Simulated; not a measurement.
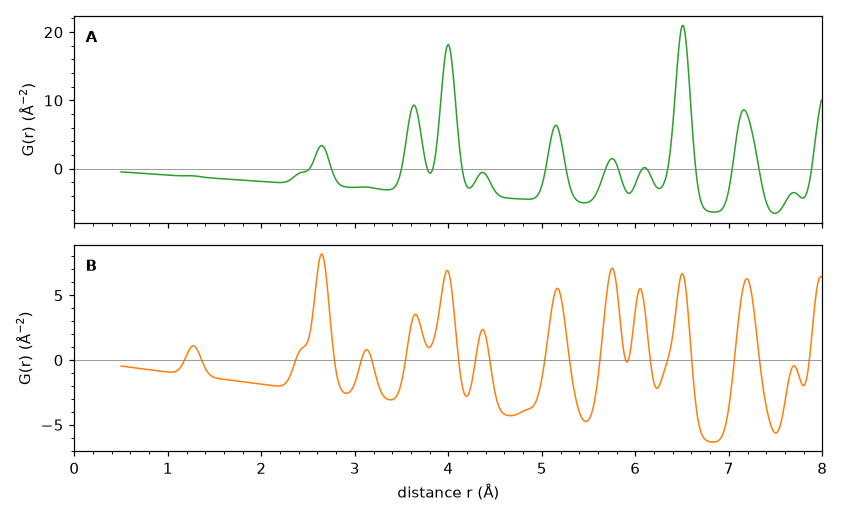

Two calculated pair distribution functions of the same structure of HoC2, one with X-ray weights (atomic numbers) and one with neutron weights (tabulated coherent scattering lengths, natural isotope mix where the element has one), both with peak width σ = 0.08 Å. Basis of the simulation: the input geometry of an electronic-structure calculation (not necessarily at equilibrium).

Q: Which curve is the neutron PDF?

A: Curve B is the neutron PDF and A the X-ray PDF. The weight that changes most is that of Ho–Ho (first at 3.63 Å): 0.72 for X-rays, 0.14 for neutrons.

Q: Give the weight with which each partial g(r) enters the total (Faber–Ziman weights, summing to 1).

A:
```csv
pair,X-ray,neutron
Ho–Ho,0.72,0.14
Ho–C,0.26,0.47
C–C,0.02,0.39
```

Scattering lengths used: Ho 8.01 fm, C 6.65 fm.

Time and hardware: the run behind this (6 atoms in its input) took 16 s of wall time on 2 threads (processor not recorded). The program was a development build.
